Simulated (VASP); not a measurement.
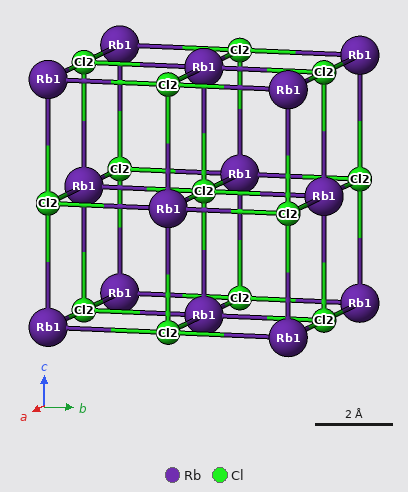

The starting structure (ball-and-stick view of the cell 4 times as large as that of the calculation, set on its symmetry axes, seen slightly off an axis; atoms are numbered from 1 in the order of the input).

**Run report: RbCl, geometry relaxation (part 1 of 2)**

RbCl (Fm-3m, 2 atoms in the cell), computed with Kohn-Sham DFT of a periodic cell, PBE, VASP PAW PBE potentials, recommended, no spin polarisation (VASP 6.6.1).

The structure derives from an entry of the Crystallography Open Database.

INCAR
```
ALGO = Normal
EDIFF = 1E-6
EDIFFG = -0.01
ENCUT = 600
GGA = PE
IBRION = 2
ISIF = 3
ISMEAR = 0
LASPH = T
LCHARG = F
LREAL = F
LWAVE = F
NELM = 80
NSW = 90
PREC = Accurate
SIGMA = 0.03
```

KPOINTS
```
k-points
0
Gamma
  8 8 8
```

POSCAR
```
RbCl
1.0
    0.0000000000      3.2740000000      3.2740000000
    3.2740000000      0.0000000000      3.2740000000
    3.2740000000      3.2740000000      0.0000000000
Rb Cl
1 1
Direct
    0.0000000000      0.0000000000      0.0000000000
    0.5000000000      0.5000000000      0.5000000000
```

Launched with:
```bash
cat potpaw_PBE.64/Rb_sv/POTCAR potpaw_PBE.64/Cl/POTCAR > POTCAR
mpirun -np 1 vasp_std > vasp.out
```

OSZICAR
```
N       E                     dE             d eps       ncg     rms          rms(c)
DAV:   1     0.970329837392E+02    0.97033E+02   -0.76313E+03   696   0.130E+03
DAV:   2    -0.774277518954E+00   -0.97807E+02   -0.91700E+02  1072   0.210E+02
DAV:   3    -0.687752412443E+01   -0.61032E+01   -0.60794E+01   892   0.577E+01
DAV:   4    -0.701468161861E+01   -0.13716E+00   -0.13706E+00  1056   0.850E+00
DAV:   5    -0.701616010501E+01   -0.14785E-02   -0.14784E-02   908   0.878E-01    0.325E+00
DAV:   6    -0.666369068248E+01    0.35247E+00   -0.64792E-01   820   0.434E+00    0.256E+00
DAV:   7    -0.664215975022E+01    0.21531E-01   -0.16501E-01   848   0.231E+00    0.146E+00
DAV:   8    -0.665603100246E+01   -0.13871E-01   -0.19221E-02   852   0.102E+00    0.164E-01
DAV:   9    -0.665787495247E+01   -0.18440E-02   -0.33207E-03   876   0.351E-01    0.110E-01
DAV:  10    -0.665831138411E+01   -0.43643E-03   -0.42600E-04   792   0.169E-01    0.126E-02
DAV:  11    -0.665833632945E+01   -0.24945E-04   -0.36946E-05   900   0.466E-02    0.687E-03
DAV:  12    -0.665834344844E+01   -0.71190E-05   -0.17176E-05   784   0.305E-02    0.378E-03
DAV:  13    -0.665834328121E+01    0.16724E-06   -0.34037E-07   688   0.494E-03
   1 F= -.66583433E+01 E0= -.66583433E+01  d E =-.665834E+01
       N       E                     dE             d eps       ncg     rms          rms(c)
DAV:   1    -0.680602982923E+01   -0.14769E+00   -0.26715E+00   728   0.120E+01    0.200E+00
DAV:   2    -0.669565850103E+01    0.11037E+00   -0.24296E-01   884   0.345E+00    0.755E-01
DAV:   3    -0.667226655375E+01    0.23392E-01   -0.65671E-02   920   0.168E+00    0.345E-01
DAV:   4    -0.667205720560E+01    0.20935E-03   -0.51812E-03  1184   0.419E-01    0.131E-01
DAV:   5    -0.667220743499E+01   -0.15023E-03   -0.43272E-04  1184   0.150E-01    0.639E-02
DAV:   6    -0.667222654470E+01   -0.19110E-04   -0.57883E-05   824   0.749E-02    0.179E-02
DAV:   7    -0.667222673392E+01   -0.18922E-06   -0.31020E-06   932   0.137E-02
   2 F= -.66722267E+01 E0= -.66722267E+01  d E =-.138835E-01
       N       E                     dE             d eps       ncg     rms          rms(c)
DAV:   1    -0.702524820514E+01   -0.35302E+00   -0.69671E+00   704   0.193E+01    0.319E+00
DAV:   2    -0.673479498197E+01    0.29045E+00   -0.65426E-01   964   0.557E+00    0.121E+00
DAV:   3    -0.667360974658E+01    0.61185E-01   -0.17057E-01   928   0.267E+00    0.547E-01
DAV:   4    -0.667291557800E+01    0.69417E-03   -0.12052E-02  1216   0.642E-01    0.215E-01
DAV:   5    -0.667331125865E+01   -0.39568E-03   -0.11409E-03  1228   0.235E-01    0.106E-01
DAV:   6    -0.667339118655E+01   -0.79928E-04   -0.15394E-04   816   0.124E-01    0.292E-02
DAV:   7    -0.667339214925E+01   -0.96270E-06   -0.93800E-06  1084   0.238E-02
   3 F= -.66733921E+01 E0= -.66733921E+01  d E =-.150489E-01
       N       E                     dE             d eps       ncg     rms          rms(c)
DAV:   1    -0.673675125325E+01   -0.63360E-01   -0.12027E+00   720   0.813E+00    0.138E+00
DAV:   2    -0.668570946984E+01    0.51042E-01   -0.10793E-01   832   0.233E+00    0.495E-01
DAV:   3    -0.667582161719E+01    0.98879E-02   -0.27923E-02   904   0.109E+00    0.244E-01
DAV:   4    -0.667575379618E+01    0.67821E-04   -0.26681E-03  1196   0.297E-01    0.852E-02
DAV:   5    -0.667584800776E+01   -0.94212E-04   -0.18003E-04  1156   0.102E-01    0.407E-02
DAV:   6    -0.667586938504E+01   -0.21377E-04   -0.23974E-05   840   0.471E-02    0.117E-02
DAV:   7    -0.667586939843E+01   -0.13391E-07   -0.18068E-06   712   0.106E-02
   4 F= -.66758694E+01 E0= -.66758694E+01  d E =-.175261E-01
       N       E                     dE             d eps       ncg     rms          rms(c)
DAV:   1    -0.667741896621E+01   -0.15496E-02   -0.30025E-02   704   0.128E+00    0.216E-01
DAV:   2    -0.667614100746E+01    0.12780E-02   -0.27262E-03   848   0.368E-01    0.787E-02
DAV:   3    -0.667588875450E+01    0.25225E-03   -0.70620E-04   884   0.173E-01    0.377E-02
DAV:   4    -0.667589165348E+01   -0.28990E-05   -0.69322E-05  1204   0.478E-02    0.134E-02
DAV:   5    -0.667589644123E+01   -0.47877E-05   -0.43794E-06   968   0.161E-02    0.640E-03
DAV:   6    -0.667589824660E+01   -0.18054E-05   -0.57654E-07   548   0.794E-03    0.197E-03
DAV:   7    -0.667589823204E+01    0.14562E-07   -0.12188E-07   384   0.259E-03
   5 F= -.66758982E+01 E0= -.66758982E+01  d E =-.175550E-01
```

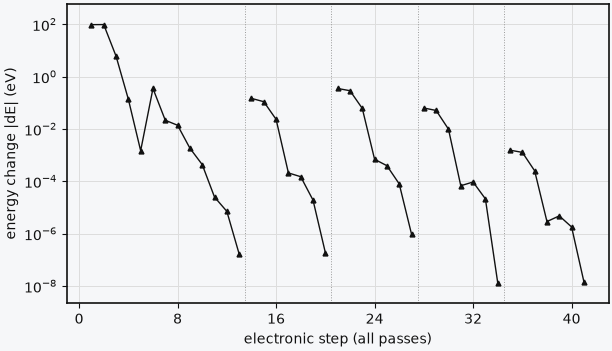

Convergence of the self-consistent field: energy change |dE| against the electronic step. Each stretch between dotted lines is the SCF of one geometry step of a relaxation. The 5 ionic steps take 7 to 13 electronic steps each. The density is held fixed in the first few steps, and dE rises again when its update begins.

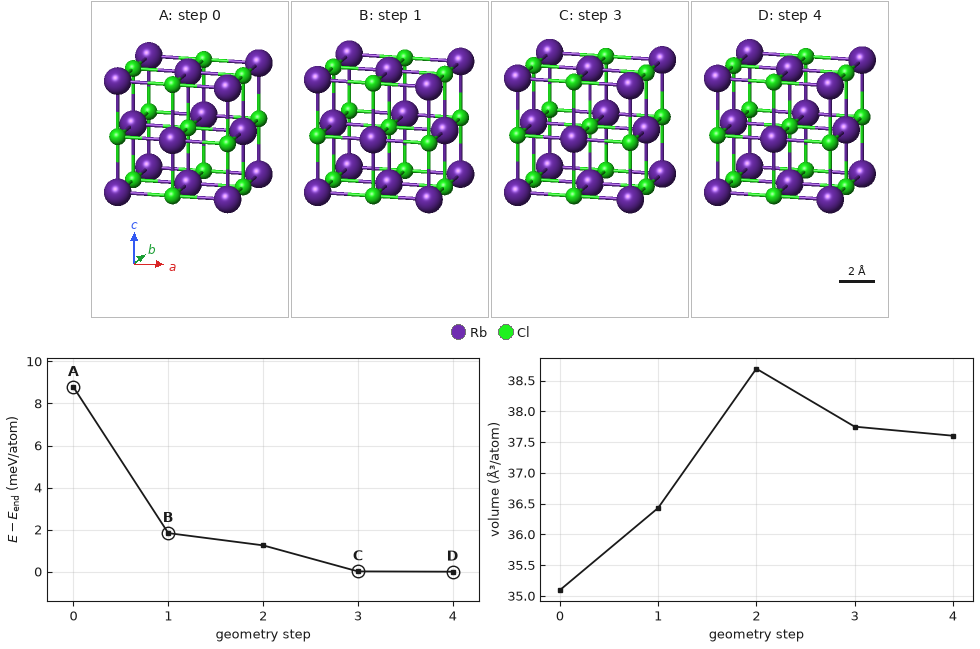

Frames of the relaxation (ball-and-stick view of the cell 4 times as large as that of the calculation, set on its symmetry axes, seen slightly off an axis) above the curves, on which the letters mark them (steps are counted from 0).

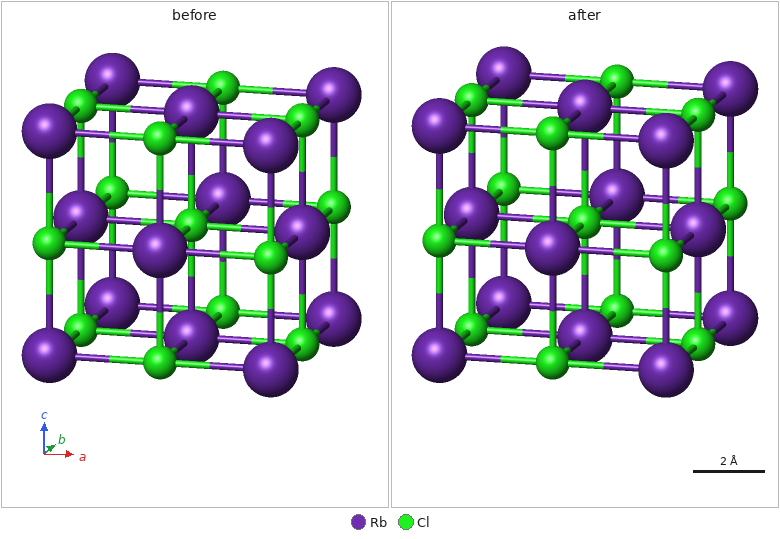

Before (left) and after (right) the relaxation, at one scale (ball-and-stick view of the cell 4 times as large as that of the calculation, set on its symmetry axes, seen slightly off an axis). Over 4 geometry steps the energy falls by 8.8 meV per atom. All forces vanish by symmetry, so only the cell relaxes. No atom moves by more than 0.005 Å relative to the cell. The drawn cell changes as follows: a = b = c 6.548 → 6.700 Å (+2.3 %); the volume changes by +7.1 %. Among the contacts that change: Rb1–Cl2 3.274 → 3.350 Å. The space group stays Fm-3m (No. 225). (Atoms are counted from 1 in the order of the input.)

Parts of OUTCAR
```
EDIFF = 1E-6
   EDIFFG = -0.01
   ENCUT = 600
   GGA = PE
   IBRION = 2
   ISIF = 3
   ISMEAR = 0
   LASPH = T
   LREAL = F
   NELM = 80
   NSW = 90
   PREC = Accurate

 ion  position               nearest neighbor table
   1  0.000  0.000  0.000-   2 3.27   2 3.27   2 3.27   2 3.27   2 3.27   2 3.27
   2  0.500  0.500  0.500-   1 3.27   1 3.27   1 3.27   1 3.27   1 3.27   1 3.27

  LATTYP: Found a face centered cubic cell.
 ALAT       =     6.5480000000

  Lattice vectors:

 A1 = (   0.0000000000,   3.2740000000,   3.2740000000)
 A2 = (   3.2740000000,   0.0000000000,   3.2740000000)
 A3 = (   3.2740000000,   3.2740000000,   0.0000000000)

Analysis of symmetry for initial positions (statically):
=====================================================================
 Subroutine PRICEL returns:
 Original cell was already a primitive cell.

 Routine SETGRP: Setting up the symmetry group for a
 face centered cubic supercell.

 Subroutine GETGRP returns: Found 48 space group operations
 (whereof 48 operations were pure point group operations)
 out of a pool of 48 trial point group operations.

The static configuration has the point symmetry O_h .

Analysis of symmetry for dynamics (positions and initial velocities):
=====================================================================
 Subroutine PRICEL returns:
 Original cell was already a primitive cell.

 Routine SETGRP: Setting up the symmetry group for a
 face centered cubic supercell.

 Subroutine GETGRP returns: Found 48 space group operations
 (whereof 48 operations were pure point group operations)
 out of a pool of 48 trial point group operations.

The dynamic configuration has the point symmetry O_h .

 Subroutine INISYM returns: Found 48 space group operations
 (whereof 48 operations are pure point group operations),
 and found     1 'primitive' translations

----------------------------------------------------------------------------------------

                                     Primitive cell

  volume of cell :      70.1885

  direct lattice vectors                    reciprocal lattice vectors
     0.000000000  3.274000000  3.274000000    -0.152718387  0.152718387  0.152718387
     3.274000000  0.000000000  3.274000000     0.152718387 -0.152718387  0.152718387
     3.274000000  3.274000000  0.000000000     0.152718387  0.152718387 -0.152718387

  length of vectors
     4.630135203  4.630135203  4.630135203     0.264516006  0.264516006  0.264516006

  position of ions in fractional coordinates (direct lattice)
     0.000000000  0.000000000  0.000000000
     0.500000000  0.500000000  0.500000000

  ion indices of the primitive-cell ions
   primitive index   ion index
                 1           1
                 2           2

----------------------------------------------------------------------------------------

 KPOINTS: k-points

Automatic generation of k-mesh.
 Grid dimensions read from file:
 generate k-points for:    8    8    8

 Generating k-lattice:

  Cartesian coordinates                     Fractional coordinates (reciprocal lattice)
    -0.019089798  0.019089798  0.019089798     0.125000000  0.000000000  0.000000000
     0.019089798 -0.019089798  0.019089798     0.000000000  0.125000000  0.000000000
     0.019089798  0.019089798 -0.019089798     0.000000000  0.000000000  0.125000000

  Length of vectors
     0.033064501  0.033064501  0.033064501

  Shift w.r.t. Gamma in fractional coordinates (k-lattice)
     0.000000000  0.000000000  0.000000000

 Subroutine IBZKPT returns following result:
 ===========================================

 Found     29 irreducible k-points:

 Following reciprocal coordinates:
            Coordinates               Weight
  0.000000  0.000000  0.000000      1.000000
  0.125000  0.000000  0.000000      8.000000
  0.250000  0.000000  0.000000      8.000000
  0.375000  0.000000  0.000000      8.000000
  0.500000  0.000000  0.000000      4.000000
  0.125000  0.125000  0.000000      6.000000
  0.250000  0.125000  0.000000     24.000000
  0.375000  0.125000  0.000000     24.000000
  0.500000  0.125000  0.000000     24.000000
 -0.375000  0.125000  0.000000     24.000000
 -0.250000  0.125000  0.000000     24.000000
 -0.125000  0.125000  0.000000     12.000000
  0.250000  0.250000  0.000000      6.000000
  0.375000  0.250000  0.000000     24.000000
  0.500000  0.250000  0.000000     24.000000
 -0.375000  0.250000  0.000000     24.000000
 -0.250000  0.250000  0.000000     12.000000
  0.375000  0.375000  0.000000      6.000000
  0.500000  0.375000  0.000000     24.000000
 -0.375000  0.375000  0.000000     12.000000
  0.500000  0.500000  0.000000      3.000000
  0.375000  0.250000  0.125000     24.000000
  0.500000  0.250000  0.125000     48.000000
 -0.375000  0.250000  0.125000     24.000000
 [... further k-points ...]
   k-points           NKPTS =     29   k-points in BZ     NKDIM =     29   number of bands    NBANDS=     12
   number of dos      NEDOS =    301   number of ions     NIONS =      2
   total plane-waves  NPLWV =  64000
   dimension x,y,z NGX =    40 NGY =   40 NGZ =   40
   dimension x,y,z NGXF=    80 NGYF=   80 NGZF=   80
   ions per type =               1   1
   NGX,Y,Z   is equivalent  to a cutoff of  14.36, 14.36, 14.36 a.u.
   NGXF,Y,Z  is equivalent  to a cutoff of  28.72, 28.72, 28.72 a.u.
 SYSTEM =  unknown system
   PREC   = accura    normal or accurate (medium, high low for compatibility)
   ISTART =      0    job   : 0-new  1-cont  2-samecut
   ICHARG =      2    charge: 1-file 2-atom 10-const
   ISPIN  =      1    spin polarized calculation?
   LNONCOLLINEAR =      F non collinear calculations
   LSORBIT =      F    spin-orbit coupling
   LASPH  =      T    aspherical Exc in radial PAW
   ENCUT  =  600.0 eV  44.10 Ry    6.64 a.u.   9.25  9.25  9.25*2*pi/ulx,y,z
   NELM   =     80;   NELMIN=  2; NELMDL= -5     # of ELM steps
   EDIFF  = 0.1E-05   stopping-criterion for ELM
   LREAL  =      F    real-space projection
   EDIFFG = -.1E-01   stopping-criterion for IOM
   NSW    =     90    number of steps for IOM
   IBRION =      2    ionic relax: 0-MD 1-quasi-New 2-CG
   NFREE  =      1    steps in history (QN), initial steepest desc. (CG)
   ISIF   =      3    stress and relaxation
   ISYM   =      2    0-nonsym 1-usesym 2-fastsym
   POTIM  = 0.5000    time-step for ionic-motion
   TEBEG  =    0.0;   TEEND  =   0.0 temperature during run
   PSTRESS=    0.0 pullay stress
   NELECT =      16.0000    total number of electrons
   NUPDOWN=      -1.0000    fix difference up-down
   EMIN   =  10.00;   EMAX   =-10.00  energy-range for DOS
   EFERMI =   0.00;   METHOD = LEGACY
   ISMEAR =     0;   SIGMA  =   0.03  broadening in eV -4-tet -1-fermi 0-gaus
   EFERMI_NEDOS =   21; number of points for ismear=-14 and -15
   IALGO  =     38    algorithm
   IMIX   =      4    mixing-type and parameters
     AMIX     =   0.40;   BMIX     =  1.00
     AMIX_MAG =   1.60;   BMIX_MAG =  1.00
  volume/ion in A,a.u.               =      35.09       236.83
  Fermi-wavevector in a.u.,A,eV,Ry     =   1.000060  1.889840 13.607465  1.000120
  Thomas-Fermi vector in A             =   2.132392
   LORBIT       =      0    0 simple, 1 ext, 2 COOP (PROOUT), +10 PAW based schemes
   GGA     = PE    functional components
   LHFCALC =     F    Hartree Fock is set to
   AEXX    =    0.0000 exact exchange contribution
   IVDW    =     0    specifies the selected vdW correction
   LEPSILON=     F    determine dielectric tensor
   LRPA    =     F    only Hartree local field effects (RPA)
 conjugate gradient relaxation of ions
 non-spin polarized calculation
 Gauss-broadening in eV      SIGMA  =   0.03
  energy-cutoff  :      600.00
  volume of cell :       70.19
 maximum number of plane-waves:      2397
 NGX is ok and might be reduce to    40
   NGX = 19   NGY = 19   NGZ = 19

--------------------------------------- Ionic step        1  -------------------------------------------

 number of electron      16.0000000 magnetization

 Free energy of the ion-electron system (eV)
  ---------------------------------------------------
  ext. energy  EPLUGINS =         0.00000000
  ---------------------------------------------------
  free energy    TOTEN  =        -6.65834328 eV

  energy without entropy =       -6.65834328  energy(sigma->0) =       -6.65834328

------------------------ aborting loop because EDIFF is reached ----------------------------------------
```

The PBE cell relaxation behind this (2 atoms in its input) needed 73 s of wall time on one MPI rank of AMD EPYC 9R45 (Zen 5). The host was shared, so the time is rough.
